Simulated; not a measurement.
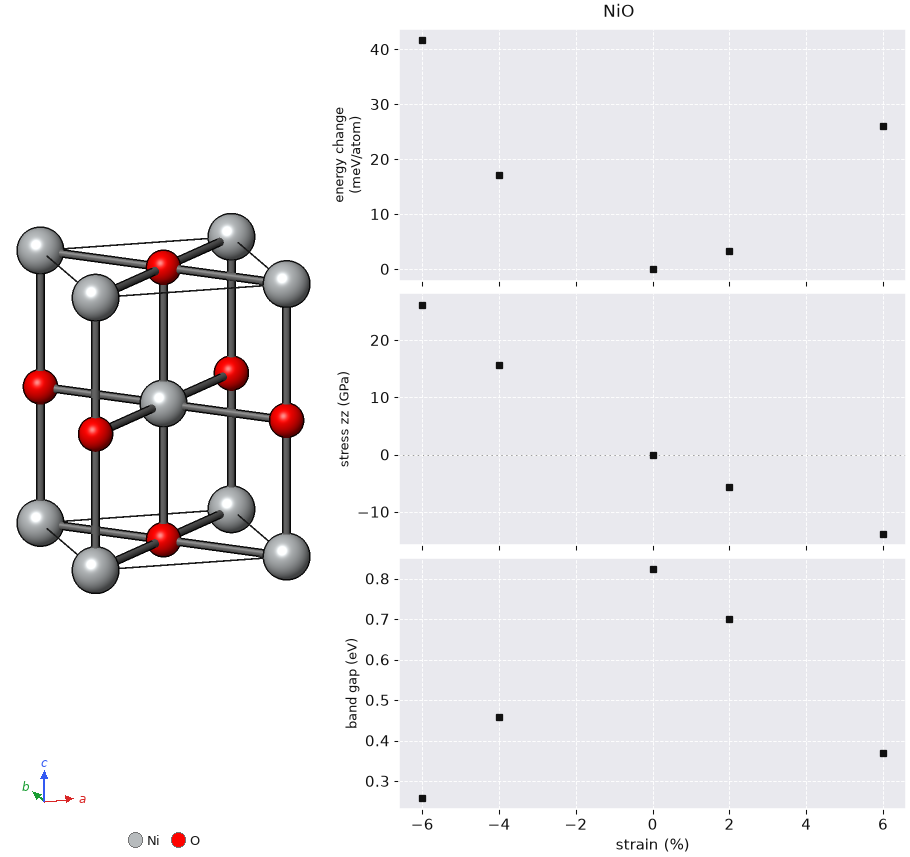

The plot gives the computed energy change, stress zz and band gap against strain for NiO, space group Fm-3m (No. 225). The cell is drawn beside the plot.

Cell as given: a = 2.962 Å, b = 2.962 Å, c = 4.189 Å, α = 90.00°, β = 90.00°, γ = 90.00°; 4 atoms.

How it was computed, with an electronic-structure code: energy, stress and cell of a relaxed crystal along a series of strains, atoms and what the cell freedom names relaxed within the symmetry; stress is positive in compression; plane waves with PAW datasets, Γ-centred k mesh; energies extrapolated to zero smearing. Level: r2SCAN, collinear spin. The state reached is ferromagnetic.

| setting | value |
| --- | --- |
| wave cutoff | 500 eV |
| k mesh | 10×10×8 |
| occupations | Gaussian |
| smearing width | 0.02 eV |
| strain kind | uniaxial along c |
| cell freedom | lengths a and b free, angles held |

The points at strain −2 % and 4 % are left out of the plot. What values does the calculation give there?

```json
{"strain (%)": "-2", "energy change (meV/atom)": "3.94", "stress zz (GPa)": "7.07", "band gap (eV)": "0.648"}
{"strain (%)": "4", "energy change (meV/atom)": "12.46", "stress zz (GPa)": "-10.22", "band gap (eV)": "0.543"}
```

Caveats: a crossing between the sampled k points may be missed; another magnetic order may lie lower; state may not be the lowest.

Wall time of the runs with 4 atoms in the input: r2SCAN single point, 2 min on one thread of Intel Xeon Platinum 8259CL (Skylake/Cascade Lake); r2SCAN cell relaxation (6 runs), 1.7 to 2.7 min each on one thread of virtual AMD Turin (Zen 5). This isn't a like-for-like benchmark. The hosts were shared with other jobs. The program was a development build.
